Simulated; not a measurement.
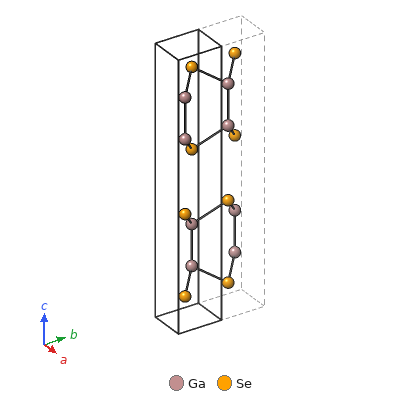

GaSe, space group P6_3/mmc (No. 194), a = 3.769 Å, b = 3.769 Å, c = 15.954 Å, α = 90.00°, β = 90.00°, γ = 120.00°. Source: coordinates from a relaxation with DFT, PBE-D3(BJ), plane waves, PAW. Forms under 0.4 % of the area are left out.

Estimate the growth shape by the BFDH rule (face distance proportional to 1/d, absences counted).

The forms computed, by share of the surface:

| form | faces | d (Å) | share of area (%) |
| --- | --- | --- | --- |
| {002} | 2 | 7.977 | 52.9 |
| {100} | 6 | 3.264 | 23.6 |
| {101} | 12 | 3.198 | 23.6 |

The crystal is plate-like. Widths along a, b and c stand as 1.00 : 1.00 : 0.35.

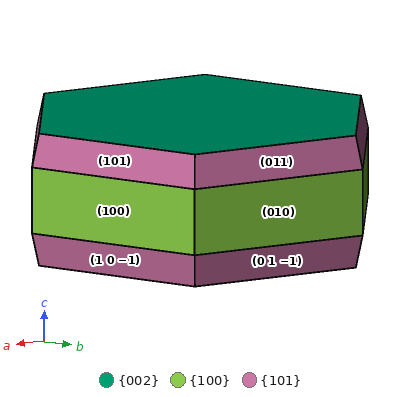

The computed shape, faces indexed. The rule is geometric and ignores bonding and growth conditions.

Time and hardware: the PBE-D3(BJ) relaxation behind this (8 atoms in its input) took 45 s (wall time) on 2 threads of AMD EPYC 7R13 (Zen 3), with a peak memory of 0.96 GiB. The host was shared with other jobs. The program was a development build.
